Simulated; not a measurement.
## MoSe2: geometry relaxation

System: MoSe2 (6 atoms in the cell).
Method: DFT PBEsol+D3(BJ), scalar-relativistic, plane waves, PAW, PAW set soft_1, no spin polarisation.

The structure derives from a Materials Project entry. Figures and captions count atoms from 1; the log counts them from 0 in places.

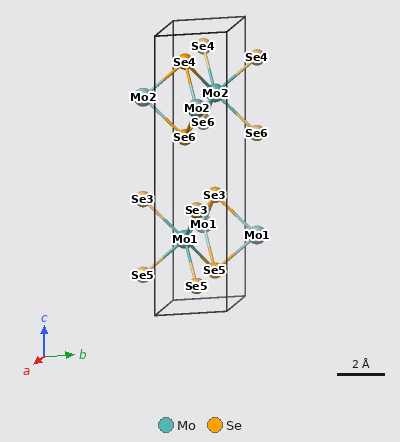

**Figure 1.** The starting structure (ball-and-stick view of the cell of the calculation, seen slightly off an axis; neighbours outside the cell are drawn fainter; atoms are numbered from 1 in the order of the input). An atom can appear more than once, as a periodic image. Near neighbours in the periodic cell (some may lie outside the picture): Mo has 6 Se at 2.50 Å; Se has 3 Mo at 2.50 Å.

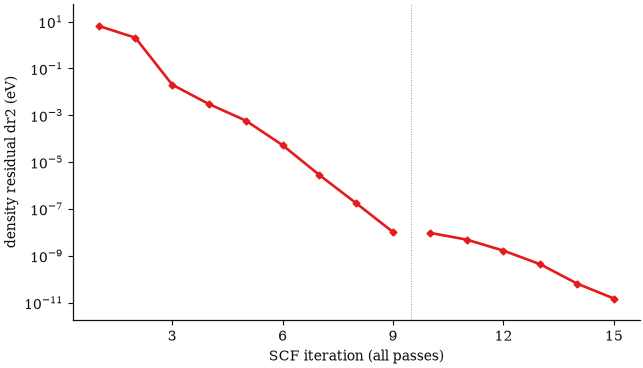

**Figure 2.** Convergence of the self-consistent field: density residual dr2 against the SCF iteration. The dotted lines part the SCF passes of the relaxation: geometry steps, rejected trials and re-solves on a re-selected basis. The passes take 9 and 6 iterations.

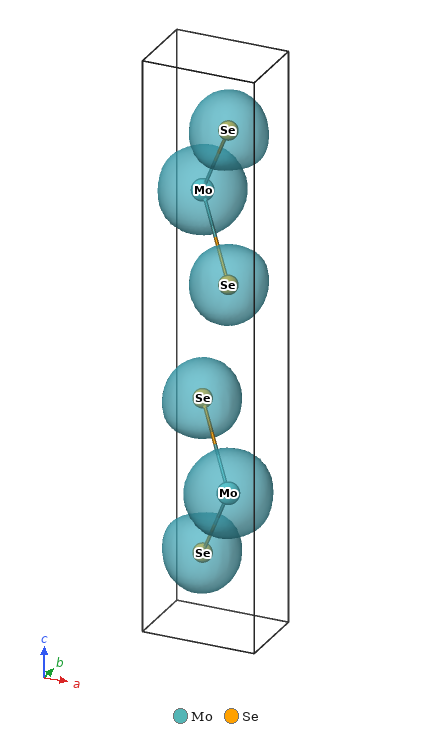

**Figure 3.** Isosurface of the valence charge density (pseudo) at 0.8 e/Å³ (cyan), seen slightly off an axis. Sticks mark near contacts. The outline is the cell set on symmetry axes. At this value the density breaks into separate islands; it holds about 70 % of the electrons treated as valence (semicore included). It is pinched off along the Mo–Se (2.50 Å) contacts. On the grid the lowest density along these lines, outside the cores, is 0.55 e/Å³ (Mo–Se, 2.50 Å). The fields are those of the smooth PAW valence density.

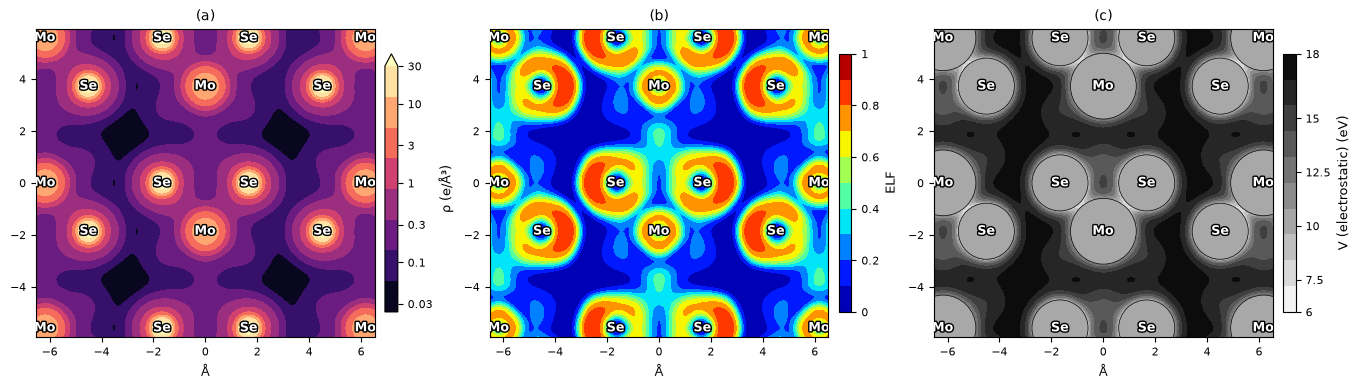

**Figure 4.** (a) valence charge density (pseudo); (b) ELF; (c) electrostatic potential energy of an electron on the (110) plane of the conventional cell. Grey discs, where drawn, cover atomic cores. Atoms in the plane: Mo and Se. Mo–Se (2.50 Å): ρ at the midpoint is about 0.55 e/Å³; the ELF is about 0.50 at the midpoint. Away from the nuclei the density in this plane falls to 0.02 e/Å³ at its lowest. The strong features right at Mo lie inside the PAW spheres (semicore, d or f shells) and say nothing about bonding. Outside the cores the potential energy rises away from the atoms and is highest about 2.3 Å from the nearest atoms; outside the discs it spans about 11 eV, and its zero is arbitrary.

The input and output of the run follow.

Input:
```yaml
crystal:
  lattice:
    - [3.2276433585, 0.0, 0.0]
    - [-1.6138216793, 2.7952211428, 0.0]
    - [0.0, 0.0, 12.3502883937]
  atoms:
    - { symbol: Mo, position: [0.6666666667, 0.3333333333, 0.2498628015] }
    - { symbol: Mo, position: [0.3333333333, 0.6666666667, 0.7501371985] }
    - { symbol: Se, position: [0.3333333333, 0.6666666667, 0.3851220739] }
    - { symbol: Se, position: [0.6666666667, 0.3333333333, 0.8853945422] }
    - { symbol: Se, position: [0.3333333333, 0.6666666667, 0.1146054578] }
    - { symbol: Se, position: [0.6666666667, 0.3333333333, 0.6148779261] }
basis:
  ecutwfc: 420
kpoints:
  mp_grid: { grid: [9, 9, 4] }
hamiltonian:
  xc: pbesol
  pseudopotentials: { kind: paw, paw: { folder: soft_1 } }
  dispersion: d3bj
scf:
  occupations: { method: gaussian, width: 0.02 }
output:
  forces: true
  stress: true
  eigenvalues: true
  write_density: true
  write_potential: true
  elf: true
  volumetric_format: npy
relax:
  adjacent_minimum: "off"
  f_tol: 0.005
  max_steps: 80
  cell: { stress_tol: 0.05 }
```

Launch command:
```bash
dft run input.yaml --threads 2 --pin off --max-ram 4096MiB --backend cpu --events-out ev --progress --plain --runs-dir out
```

Log:
```
Warning: [file] the record states the generating functional pbe (its physics header spells it `PBE`), which answers neither for hamiltonian.xc's functional nor for the pbesol family's — results may be inconsistent (PPs are generated against a specific XC)
Warning: [file] the record states the generating functional pbe (its physics header spells it `PBE`), which answers neither for hamiltonian.xc's functional nor for the pbesol family's — results may be inconsistent (PPs are generated against a specific XC)
Engine: dft, aarch64-unknown-linux-gnu
Pseudopotentials: kind: paw
Pseudopotential: Mo, paw, valence charge 14, recommended cutoff 420 eV (normal), [file]
Pseudopotential: Se, paw, valence charge 16, recommended cutoff 420 eV (normal), [file]
Functional definition: PBEsol
  exchange = pbesol_x
  correlation = pbesol_c
Crystal: 6 atoms, lattice volume = 111.424 Å³
Basis set: ecut = 420 eV, 2225 PW (Γ), exchange–correlation on 48×48×180 points (8 copies of the dense FFT grid, shifted against one another)
Bands: 56, of which v1, the nominal top of the filled ones, is band 46 counted from 1 (45 counted from 0)
Symmetry: 12 space group operations
Space group: P-3m1 (ITA 164), of the structure as read, at distance tolerance 4.8e-5 Å
k-points: 43 of 324
Non-local potential: Mo, projectors of the file, l = 0: 3, l = 1: 2, l = 2: 2, l = 3: 1
Non-local potential: Se, projectors of the file, l = 0: 2, l = 1: 2, l = 2: 3, l = 3: 1
PAW form: soft (Blöchl's): semilocal exchange-correlation on the pseudo side does not see the compensation charge
PAW frozen core: Mo, regenerated for the run's functional, and the local potential with it (the file was generated under x = pbe(κ = 0.804, μ = 0.2195149727645171), c = pbe(β = 0.06672455060314922))
PAW frozen core: Se, regenerated for the run's functional, and the local potential with it (the file was generated under x = pbe(κ = 0.804, μ = 0.2195149727645171), c = pbe(β = 0.06672455060314922))
PAW one-centre angular grid: Mo, 590 points (default); XC on 64 Gauss nodes
PAW one-centre angular grid: Se, 590 points (default); XC on 64 Gauss nodes
Initial density: superposition of atomic densities (chi_scale 0.1, normalization cell, long waves kept (reshape's long-wave potential 0.07 eV rms))
Initial wavefunctions: pseudopotential atomic-orbital guess
Functional: x = pbesol(κ = 0.804, μ = 0.12345679012345678), c = pbesol(β = 0.046)
SCF iter   1: F=—  HF=-31500.530125 eV  |F-HF|=—  |Δ(HF+E_count)|=         —  Δρ=4.54e-2  dr2=6.52e0  ethr=3.10e-3  ⟨swp⟩=6.4  Hψ=8555  notcnv=0  defer=1
preconditioner: auto → Resta (q_TF=auto, 2.643 Å⁻¹)  ε∞=6.5  [insulator: Δε(μ)=0.528 eV  Ē_g=8.969 eV  σ=0.020 eV  W_gap=1.00  n_scr=40 (ndim 8)  ℏωp=21.1 eV  f_vac=0.004  D(μ)=0.00/eV (n_scr^D=0)  ε∞_Penn≈6.5]
SCF iter   2: F=—  HF=-31499.371067 eV  |F-HF|=—  |Δ(HF+E_count)|=    1.16e0  Δρ=2.60e-2  dr2=2.04e0  ethr=3.10e-3  ⟨swp⟩=2.0  Hψ=3379  notcnv=0  defer=88
SCF iter   3: F=—  HF=-31498.858847 eV  |F-HF|=—  |Δ(HF+E_count)|=   5.12e-1  Δρ=4.18e-3  dr2=2.02e-2  ethr=2.21e-3  ⟨swp⟩=2.7  Hψ=3329  notcnv=0  defer=88
SCF iter   4: F=—  HF=-31498.857596 eV  |F-HF|=—  |Δ(HF+E_count)|=   1.25e-3  Δρ=1.24e-3  dr2=2.99e-3  ethr=2.20e-5  ⟨swp⟩=2.1  Hψ=4992  notcnv=0  defer=87
SCF iter   5: F=—  HF=-31498.856275 eV  |F-HF|=—  |Δ(HF+E_count)|=   1.32e-3  Δρ=6.24e-4  dr2=5.88e-4  ethr=3.25e-6  ⟨swp⟩=2.0  Hψ=4556  notcnv=0  defer=87
SCF iter   6: F=—  HF=-31498.856409 eV  |F-HF|=—  |Δ(HF+E_count)|=   1.33e-4  Δρ=1.75e-4  dr2=5.25e-5  ethr=6.39e-7  ⟨swp⟩=2.1  Hψ=4119  notcnv=0  defer=87
SCF iter   7: F=—  HF=-31498.856425 eV  |F-HF|=—  |Δ(HF+E_count)|=   1.60e-5  Δρ=5.89e-5  dr2=2.79e-6  ethr=5.70e-8  ⟨swp⟩=2.0  Hψ=3141  notcnv=0  defer=87
SCF iter   8: F=—  HF=-31498.856427 eV  |F-HF|=—  |Δ(HF+E_count)|=   2.33e-6  Δρ=1.61e-5  dr2=1.74e-7  ethr=3.04e-9  ⟨swp⟩=2.0  Hψ=3071  notcnv=0  defer=87
SCF iter   9: F=-31498.856427 eV  HF=-31498.856427 eV  |F-HF|=4.43e-9  |Δ(HF+E_count)|=   1.31e-7  Δρ=3.83e-6  dr2=1.02e-8  ethr=1.09e-10  ⟨swp⟩=15.4  Hψ=16045  notcnv=0
SCF 1 converged in 9 iterations: F = -31498.856427 eV  dr2 = 1.02e-8
  greatest PAW one-centre occupation: 1.000 electrons in one spin orbital (limit 2), on the Se atom at site 4 (counted from 0), in its partial waves of l = 2
relax step   1: F+E_penalty+E_count = -31498.85642714 eV  Δ(F+E_penalty+E_count) = +0.000e0 eV  max|allowed force component| = 4.131e-3 eV/Å  Δτ_max = 0.0000 Å  P = -0.011 GPa  Ω = 111.424 Å³  (9 SCF iters, dr2 threshold 1.00e-7 eV, accepted)
Initial density: handed on by an earlier stage of this run
Initial wavefunctions: pseudopotential atomic-orbital guess (no wavefunctions were taken with the density)
iter 1 solved again at ethr=1.14e-7 eV; its pass at ethr=3.10e-3 eV (dr2=1.05e-4 eV) is discarded
SCF iter   1: F=—  HF=-31498.856430 eV  |F-HF|=—  |Δ(HF+E_count)|=         —  Δρ=3.77e-6  dr2=9.51e-9  ethr=1.14e-7  ⟨swp⟩=3.7  Hψ=15368  notcnv=0
eigensolver tolerance schedule: the retry pair's looser diagonalisation over-reported the residual by 11071.81 of it (diagonalisation noise at 0.69 of the residual, at the tolerance the schedule requests for it); recorded, not acted on — ethr = c·dr2/N_el stays at c = 1.0e-1
preconditioner: auto → Resta (q_TF=auto, 2.643 Å⁻¹)  ε∞=6.7  [insulator: Δε(μ)=0.672 eV  Ē_g=8.870 eV  σ=0.020 eV  W_gap=1.00  n_scr=40 (ndim 8)  ℏωp=21.1 eV  f_vac=0.014  D(μ)=0.00/eV (n_scr^D=0)  ε∞_Penn≈6.7]
SCF iter   2: F=—  HF=-31498.856427 eV  |F-HF|=—  |Δ(HF+E_count)|=   2.92e-6  Δρ=2.49e-6  dr2=4.88e-9  ethr=1.03e-11  ⟨swp⟩=3.0  Hψ=5402  notcnv=0
SCF iter   3: F=—  HF=-31498.856427 eV  |F-HF|=—  |Δ(HF+E_count)|=  7.49e-10  Δρ=1.16e-6  dr2=1.65e-9  ethr=5.30e-12  ⟨swp⟩=2.0  Hψ=2914  notcnv=0
SCF iter   4: F=—  HF=-31498.856427 eV  |F-HF|=—  |Δ(HF+E_count)|=  3.78e-10  Δρ=4.08e-7  dr2=4.32e-10  ethr=1.79e-12  ⟨swp⟩=2.0  Hψ=3008  notcnv=0
SCF iter   5: F=—  HF=-31498.856427 eV  |F-HF|=—  |Δ(HF+E_count)|=  5.09e-11  Δρ=2.24e-7  dr2=6.44e-11  ethr=1.00e-12  ⟨swp⟩=1.0  Hψ=2409  notcnv=0
SCF iter   6: F=-31498.856427 eV  HF=-31498.856427 eV  |F-HF|=1.46e-11  |Δ(HF+E_count)|=  4.37e-11  Δρ=6.56e-8  dr2=1.49e-11  ethr=1.00e-12  ⟨swp⟩=5.9  Hψ=9677  notcnv=0
SCF 2 converged in 6 iterations: F = -31498.856427 eV  dr2 = 1.49e-11
relax step   2: F+E_penalty+E_count = -31498.85642714 eV  Δ(F+E_penalty+E_count) = -4.628e-9 eV  max|allowed force component| = 4.094e-3 eV/Å  Δτ_max = 0.0000 Å  P = -0.011 GPa  Ω = 111.424 Å³  stress off target by 2.50e-2 GPa  SCF on the basis re-selected at this cell (its energy is not comparable with the rows above)  (6 SCF iters)
basis re-selected at this cell: Δ(F+E_penalty+E_count) = -4.628e-9 eV, ΔP = -0.000 GPa vs the last step (what re-selecting the basis moved, of the pressure what is left beyond the Pulay correction that the steps carried, after the strain that the cell walked since its last selection, with what the two solves' SCF thresholds leave and, on support functions, any second-order correction that the steps lacked; it is no measure of the basis error at this ecutwfc). This SCF's stress stands 2.50e-2 GPa from its target on what of the cell is left free (relax.cell.stress_tol is 5.00e-2 GPa) and its largest allowed force component is 4.09e-3 eV/Å (relax.f_tol is 5.00e-3 eV/Å): within both
SCF converged after 6 iterations
Free energy (F): -31498.856427 eV
Harris-Foulkes:  -31498.856427 eV  (|F-HF|=1.46e-11)
Internal energy: -31498.856427 eV  (E = F + TS)
E sigma→0 (E₀):  -31498.856427 eV
Fermi energy:    13.901434 eV
--- Per-component energies (eV) ---
  E_band       = -1541.032697
  E_kinetic    = 1295.487244
  E_local      = -11719.029394  (includes V_loc(G=0)·N_el)
  E_nonlocal   = -1109.474080
  E_hartree    = 5937.903771
  E_xc         = -692.857556
  E_vxc        = -805.287590  (∫ρ·V_xc dr)
  E_paw        = -14653.980755  (= ΣΔE_a)
  E_vpaw       = -1078.534996  (= ΣTr[D̂ρ^β])
  E_aug_tail   = -0.001378  (compensation charges beyond the density's cutoff)
  E_ewald      = -10558.574099
  E_disp       = -2.782587  (pairwise vdW)
  E_core_change = 4.452407  (= ΣΔE_core)
  E_smearing   = -0.000000  (= −TS)
  E_closure    = -0.000000  (closes the sum)
  Σ components = -31498.856427   (vs F -31498.856427, Δ=0.00e0)
--- Forces (eV/Å), atoms counted from 1 ---
  atom   1  Mo    -0.00000000    -0.00000000     0.00212608
  atom   2  Mo     0.00000000     0.00000000    -0.00212608
  atom   3  Se     0.00000000    -0.00000000     0.00409375
  atom   4  Se    -0.00000000    -0.00000000    -0.00040920
  atom   5  Se     0.00000000     0.00000000     0.00040920
  atom   6  Se    -0.00000000     0.00000000    -0.00409375
  max |Σ_I F_I| component: 4.63e-18 eV/Å
--- Stress (GPa, compression-positive) ---
       -0.003632      -0.000000      -0.000000
       -0.000000      -0.003632      -0.000000
       -0.000000      -0.000000      -0.024970
  P = ⅓ Tr σ = -0.0107 GPa (-0.107 kbar)
--- Band table (eV; the first three rows and the last of 43) ---
  k-point 0: bands = ["-47.5935", "-47.5935", "-34.4071", "-34.4071", "-34.4069", "-34.4069", "-34.4064", "-34.4064", "-34.4063", "-34.4063", "-34.3745", "-34.3745", "-34.3735", "-34.3735", "-34.3733", "-34.3733", "-34.3723", "-34.3723", "-34.3617", "-34.3612", "-34.3595", "-34.3589", "-21.8268", "-21.8266", "-21.5680", "-21.5680", "-21.5680", "-21.5680", "-1.8068", "-1.2676", "-0.8969", "-0.1068", "6.4718", "8.1220", "9.5498", "10.9156", "10.9156", "10.9443", "10.9443", "11.9386", "11.9386", "12.0276", "12.0276", "12.0905", "13.0460", "13.5660", "16.0428", "16.0428", "16.1601", "16.1601", "16.1684", "16.1684", "16.5311", "16.5311", "19.0813", "19.4928"]
  k-point 1: bands = ["-47.5935", "-47.5935", "-34.4071", "-34.4071", "-34.4069", "-34.4069", "-34.4064", "-34.4064", "-34.4063", "-34.4063", "-34.3745", "-34.3745", "-34.3738", "-34.3738", "-34.3731", "-34.3731", "-34.3724", "-34.3724", "-34.3617", "-34.3613", "-34.3594", "-34.3590", "-21.8268", "-21.8266", "-21.5680", "-21.5680", "-21.5680", "-21.5680", "-1.7603", "-1.4234", "-0.7069", "-0.1928", "6.6361", "7.7095", "10.0421", "10.9196", "10.9196", "10.9399", "10.9399", "11.6885", "11.9517", "11.9517", "12.0146", "12.0146", "13.2236", "13.5354", "16.0446", "16.0446", "16.0919", "16.0919", "16.2720", "16.2720", "16.4928", "16.4928", "19.1613", "19.4489"]
  k-point 2: bands = ["-47.5935", "-47.5935", "-34.4071", "-34.4071", "-34.4069", "-34.4069", "-34.4064", "-34.4064", "-34.4063", "-34.4063", "-34.3744", "-34.3744", "-34.3739", "-34.3739", "-34.3729", "-34.3729", "-34.3725", "-34.3725", "-34.3616", "-34.3614", "-34.3593", "-34.3591", "-21.8267", "-21.8267", "-21.5680", "-21.5680", "-21.5680", "-21.5680", "-1.6280", "-1.6236", "-0.4207", "-0.4167", "7.0855", "7.0919", "10.8920", "10.8967", "10.9293", "10.9293", "10.9296", "10.9296", "11.9828", "11.9828", "11.9835", "11.9835", "13.4253", "13.4330", "16.0553", "16.0553", "16.0571", "16.0571", "16.3931", "16.3931", "16.3946", "16.3946", "19.3229", "19.3231"]
  k-point 42: bands = ["-47.5584", "-47.5584", "-34.4044", "-34.4044", "-34.4036", "-34.4034", "-34.4030", "-34.4029", "-34.4029", "-34.4029", "-34.3765", "-34.3761", "-34.3753", "-34.3753", "-34.3743", "-34.3739", "-34.3735", "-34.3735", "-34.3585", "-34.3585", "-34.3560", "-34.3560", "-21.8163", "-21.8163", "-21.7761", "-21.7761", "-21.7429", "-21.7429", "0.7980", "0.7980", "0.8080", "0.8080", "7.6229", "7.6256", "8.1054", "8.1054", "8.8091", "8.8119", "8.9910", "8.9910", "10.3437", "10.3437", "10.7490", "10.7490", "12.9821", "12.9838", "14.7688", "14.7688", "15.4448", "15.4502", "16.3117", "16.3117", "17.5533", "17.5533", "19.9244", "19.9278"]
--- Relaxed structure (1 steps of the walk, 1 accepted, 1 SCFs on fresh bases) ---
  F+E_penalty+E_count = -31498.85642714 eV   max|allowed force component| = 4.094e-3 eV/Å   (the final SCF, on the basis selected at the relaxed cell)
  cell:  # Å, volume = 111.4240 Å³
    - [3.227643358490113, 2.886748679513532e-11, 0.0]
    - [-1.6138216792700566, 2.7952211427941283, 0.0]
    - [0.0, 0.0, 12.3502883937]
  atoms:
    - { symbol: Mo, position: [0.6666666666666666, 0.3333333333333333, 0.2498628015] }
    - { symbol: Mo, position: [0.3333333333333333, 0.6666666666666666, 0.7501371985] }
    - { symbol: Se, position: [0.3333333333333333, 0.6666666666666666, 0.38512207390000003] }
    - { symbol: Se, position: [0.6666666666666666, 0.3333333333333333, 0.8853945422] }
    - { symbol: Se, position: [0.3333333333333333, 0.6666666666666666, 0.11460545780000002] }
    - { symbol: Se, position: [0.6666666666666666, 0.3333333333333333, 0.6148779261] }
```

Trajectory as extended XYZ (Å, eV, eV/Å), 2 frames, from step=1 to step=2:
```
6
Lattice="3.2276 0.0000 0.0000 -1.6138 2.7952 0.0000 0.0000 0.0000 12.3503" Properties=species:S:1:pos:R:3:forces:R:3 step=1 energy=-31498.85643 pressure_GPa=-0.01
Mo    1.6138    0.9317    3.0859    0.0000   0.0000   0.0021
Mo    0.0000    1.8635    9.2644    0.0000   0.0000  -0.0021
Se    0.0000    1.8635    4.7564    0.0000   0.0000   0.0041
Se    1.6138    0.9317   10.9349    0.0000   0.0000  -0.0004
Se    0.0000    1.8635    1.4154    0.0000   0.0000   0.0004
Se    1.6138    0.9317    7.5939    0.0000   0.0000  -0.0041
6
Lattice="3.2276 0.0000 0.0000 -1.6138 2.7952 0.0000 0.0000 0.0000 12.3503" Properties=species:S:1:pos:R:3:forces:R:3 step=2 energy=-31498.85643 pressure_GPa=-0.01
Mo    1.6138    0.9317    3.0859    0.0000   0.0000   0.0021
Mo    0.0000    1.8635    9.2644    0.0000   0.0000  -0.0021
Se    0.0000    1.8635    4.7564    0.0000   0.0000   0.0041
Se    1.6138    0.9317   10.9349    0.0000   0.0000  -0.0004
Se    0.0000    1.8635    1.4154    0.0000   0.0000   0.0004
Se    1.6138    0.9317    7.5939    0.0000   0.0000  -0.0041
```

Key numbers:

- outcome: converged
- space group (tolerance 0.01 Å): P6₃/mmc (194)
- electrons treated: 92
- free energy: −31498.8564 eV
- Fermi energy: 13.901 eV
- gap on the k-point mesh: 0.67 eV
- pressure: −0.01 GPa
- final volume: 111.42 Å³
- largest force (length of the vector) at the end: 0.004 eV/Å
- final cell: a = 3.228 Å, b = 3.228 Å, c = 12.350 Å, α = 90.00°, β = 90.00°, γ = 120.00°
- hardware: 2 threads of Arm Neoverse N1, 98 GiB of memory available, shared host
- wall time: 35 s (CPU time 70 s)
- peak memory: 0.53 GiB

Notes:

The program warns: the PAW datasets were made with another functional.
